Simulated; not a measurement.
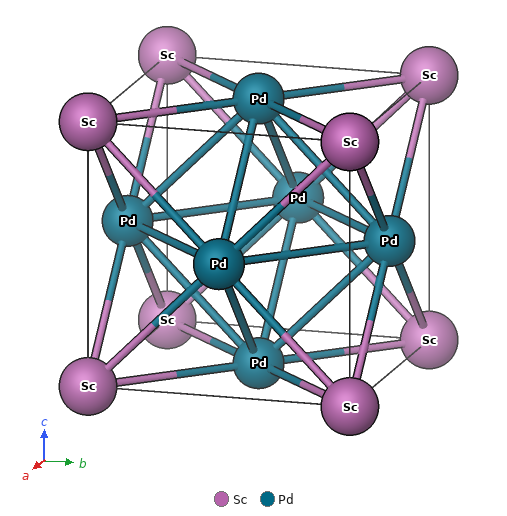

Ball-and-stick drawing of the structure, looking slightly off an axis. The conventional unit cell is outlined; an atom on or near a face, edge or corner is repeated at each equivalent position. Cell: a = 4.01 Å, b = 4.01 Å, c = 4.01 Å, α = 90.00°, β = 90.00°, γ = 90.00°.

The structure comes from a structure as deposited in the Crystallography Open Database. Earlier steps of the study may have refined or changed the cell and positions. The program was used for an electronic-structure calculation on it.

State composition, symmetry and coordination.

Chemical formula ScPd$_{3}$. It takes space group Pm-3m (No. 221) on a primitive cubic lattice. The prototype is Cu₃Au (L1₂) type. Atoms per cell: 4 (1 Sc, 3 Pd). Each Sc has twelve Pd in a cuboctahedral arrangement at about 2.8 Å. Around each Pd lie eight Pd and four Sc in a cuboctahedral arrangement (about 2.8 Å to Pd, 2.8 Å to Sc). The bonds build a three-dimensional framework.

Run with an electronic-structure code, DFT PBE, scalar-relativistic, plane waves, PAW and these settings: a cutoff energy of 420 eV, Brillouin-zone sampling on a 10×10×10 mesh, Gaussian smearing of 0.1 eV, no spin polarisation.

Does it come out as a metal, or with a gap?

A metal: bands cross the Fermi level.

What does a Bader analysis give?

Sc +1.59 e; Pd -0.53 e.

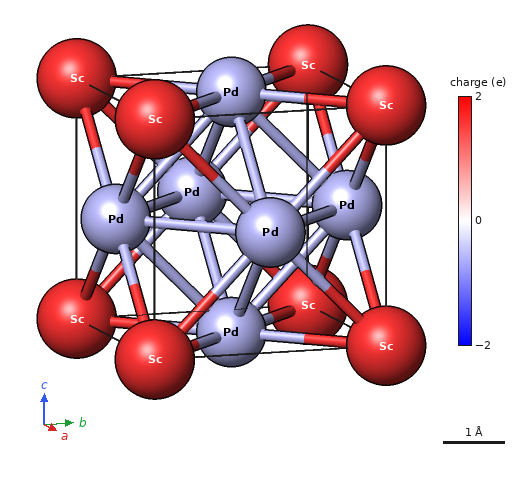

The atoms coloured by those charges. The run's cell of 4 atoms is drawn.

Has the structure come to rest?

Yes. All forces vanish to within 0.01 eV/Å. The pressure is 0.0 GPa, close to zero.

Run time: the PBE single point behind this (4 atoms in its input) took 38 s of wall time on one thread (processor not recorded). The program was a development build.
